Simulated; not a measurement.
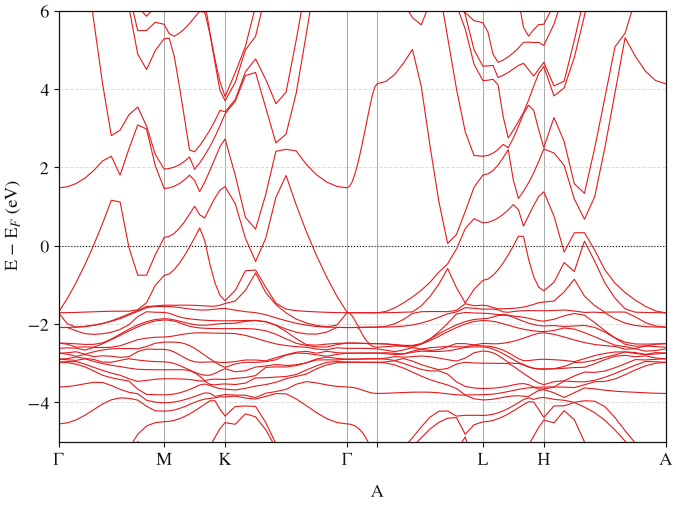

Band structure of Cu₃Ge, space group P-6m2 (No. 187), 4 atoms in the cell (a = 2.728 Å, c = 8.269 Å (hexagonal axes)). LDA, all-electron LAPW, no spin polarisation, no spin-orbit coupling, 11×11×4 k mesh, Fermi-Dirac smearing of 0.05 eV. Energies are counted from the Fermi level. The path runs straight from each named point to the next.

A metal: bands cross the Fermi level along this path. At Γ the nearest levels lie 1.70 eV below and 1.48 eV above the Fermi level.

The cell is at −10 GPa in this functional. The cell comes from a database of computed structures, and whether it is the stable form of this composition wasn't checked. Bands are joined in order of energy, so crossings between the computed points show as kinks or gaps.

Cost: the LDA band structure behind this (4 atoms in its input) took 1.7 min of wall time on 2 threads of Intel Xeon at 2.5 GHz (Skylake/Cascade Lake), with a peak memory of 0.54 GiB. The host was shared, so the time is rough. The program was a development build.
